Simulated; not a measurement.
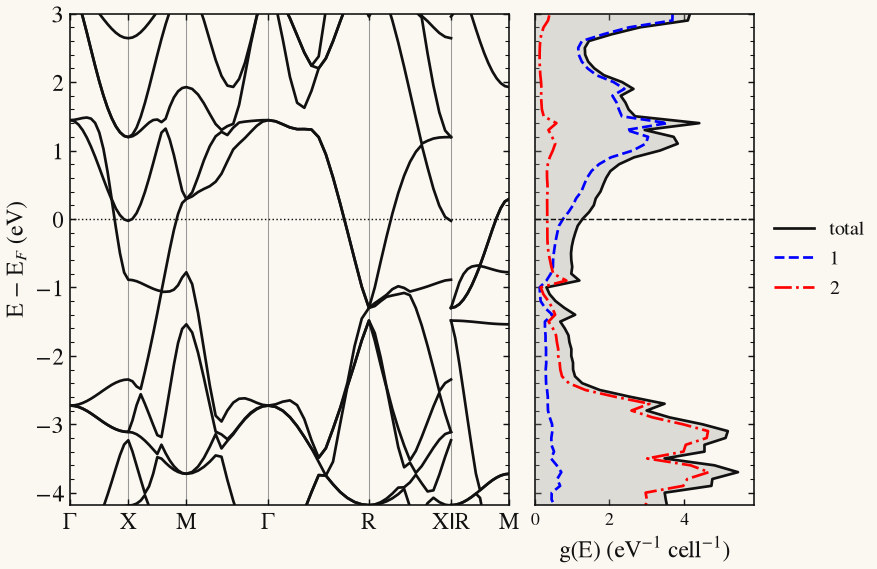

Band structure and density of states. Energies are counted from the Fermi level. The partial curves are projected on Löwdin-orthogonalised atomic shells.

System: ScPt, space group Pm-3m, 2 atoms in the cell.

Computed with an electronic-structure code: DFT PBE, scalar-relativistic, plane waves, PAW, no spin polarisation, 14×14×14 k mesh, 420 eV cutoff.

Assign each number in the legend. The candidates: Pt, Sc.

Answer. 1 is Sc; 2 is Pt.

Does this material conduct, going by its bands?

Answer. A metal: 2 bands cross the Fermi level along this path.

Spin-orbit coupling is left out, which matters for Pt.

Time and hardware: a run of the PBE single point behind this (2 atoms in its input) needed 26 s of wall time on one thread of Intel Xeon Platinum 8375C (Ice Lake). The host was shared, and the program was a development build.
